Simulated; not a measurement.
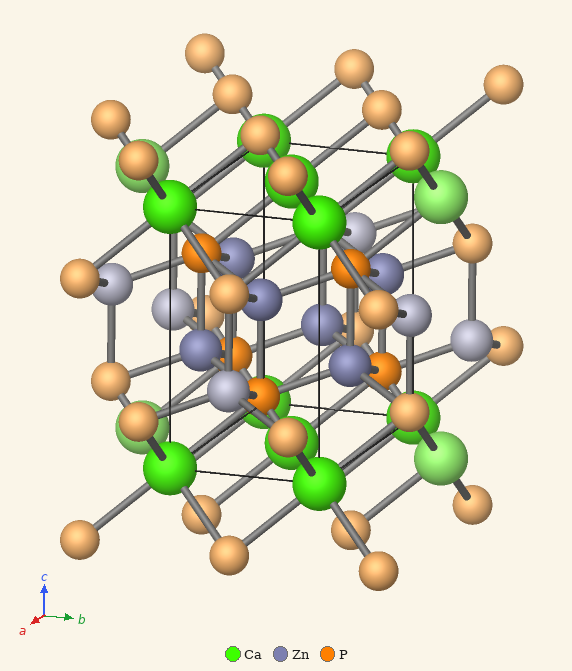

Structure drawing (ball-and-stick), viewed slightly off an axis. The edges of the conventional unit cell are marked. Atoms of adjacent cells appear where they bond to atoms in the box, in fainter colours.

CaZn$_{2}$P$_{2}$, space group C2/m (No. 12), a = 6.561 Å, b = 4.014 Å, c = 6.811 Å, α = 90.00°, β = 90.00°, γ = 90.00°. The structure was taken from a structure based on an entry of the Crystallography Open Database. The cell was then strained or its atoms displaced on purpose. The program was used for an electronic-structure calculation on it.

This one geometry was computed with an electronic-structure code (DFT, plane waves, PAW) at three levels of theory: r2SCAN, HSE06 and PBE. It was relaxed with r2SCAN and then strained.

How does the band gap change with the level of theory?

Answer. PBE: a gap of 0.28 eV, indirect; r2SCAN: a gap of 0.53 eV, indirect; HSE06: a gap of 0.93 eV, indirect.

Collect the results in a table.

Answer.
| level | cutoff (eV) | k-mesh of the run's cell | gap (eV) | pressure (GPa) |
| --- | --- | --- | --- | --- |
| r2SCAN | 500 | 12×12×4 | 0.53 | 5.2 |
| HSE06 | 420 | 6×6×2 | 0.93 | 6.7 |
| PBE | 420 | 12×12×4 | 0.28 | 6.6 |

Gaps are taken on the k-mesh, the band path or extra points of each run.

Wall-clock times with 5 atoms in the input: PBE single point, 8.4 s; r2SCAN single point, 21 s; HSE06 single point, 77 s. They ran on 4 threads of Arm Neoverse V1. Launch command: `dft run input.yaml --threads 4 --pin off --max-ram 4608MiB --backend cpu --events-out ev --progress --plain --runs-dir out`. This isn't a like-for-like benchmark. The hosts were shared, so the times are rough. The program was a development build.
